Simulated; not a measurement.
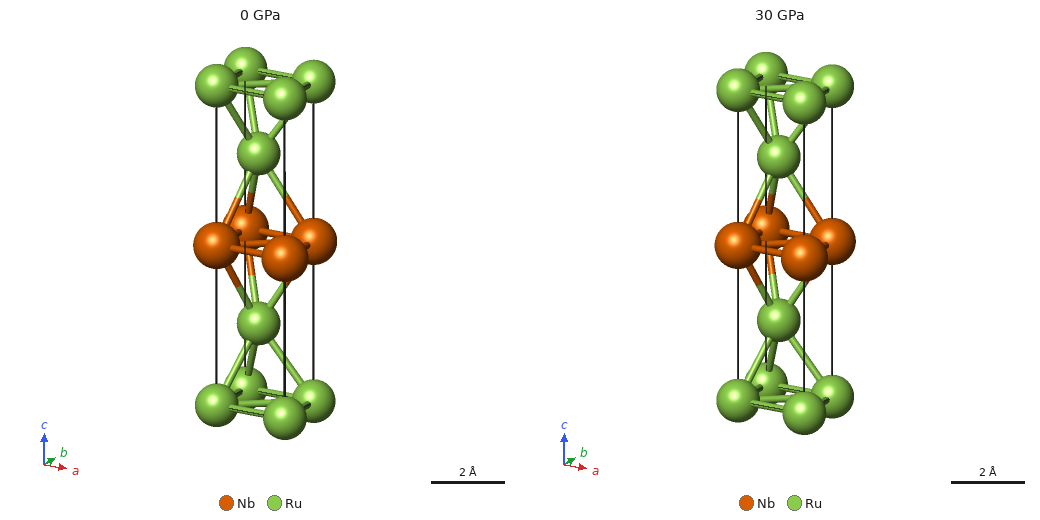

NbRu₃, space group P-6m2 (No. 187), relaxed (cell and atoms) under a series of hydrostatic pressures; the conventional cell is drawn at the lowest and the highest, to one scale (sticks follow a distance rule). The start was a structure listed in the Materials Project. It needn't be the stable form of this composition.

Alike in all runs: unnamed code; functional PBEsol; potentials built-in PAW; cutoff 420 eV; k mesh 11 × 11 × 3 on the run's cell of 4 atoms; occupations fermi-dirac, width 0.05 eV; no spin polarisation; no spin-orbit coupling.

| pressure (GPa) | volume (Å³/atom) | a (Å) | c (Å) |
| --- | --- | --- | --- |
| 0.0 | 14.343 | 2.728 | 8.901 |
| 2.0 | 14.244 | 2.722 | 8.881 |
| 5.0 | 14.101 | 2.713 | 8.851 |
| 10.0 | 13.881 | 2.698 | 8.805 |
| 20.0 | ? | ? | ? |
| 30.0 | 13.150 | 2.650 | 8.649 |

Question: What equation of state do the given rows imply, and what volume does it predict for the missing row?

Answer: The fit gives V0 = 14.34 Å³/atom, B0 = 283 GPa and B0′ = 4.6, which puts the volume at 20.0 GPa at 13.49 Å³/atom. The run gave volume 13.488 Å³/atom; a 2.673 Å; c 8.722 Å.

Question: Which axis yields most up to 30 GPa?

Answer: The axes shrink nearly alike: a −2.9 %, c −2.8 %, against −8.3 % in volume.

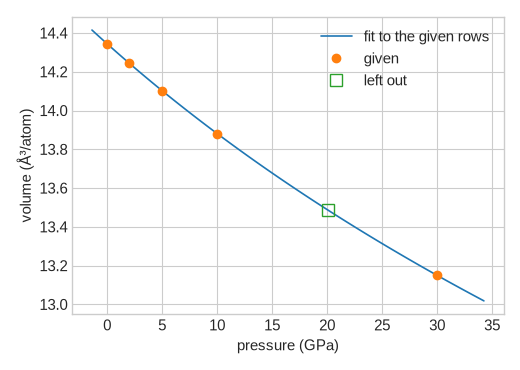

Volume against pressure, with the fit. The structure was kept in its own symmetry, so a change to another phase within this range wouldn't be seen.

Caveat: the plane-wave basis is chosen anew once the cell has moved, so the energies of steps on either side of that aren't comparable.

Run times: 6 timed runs behind this (PBEsol cell relaxation; inputs of 4 atoms) took 24 to 32 s of wall time each (median 28 s), on 2 threads of Arm Neoverse V1. Launch command: `dft run input.yaml --threads 2 --pin off --max-ram 5632MiB --backend cpu --events-out ev --progress --plain --runs-dir out`. The hosts were shared, and the program was a development build.
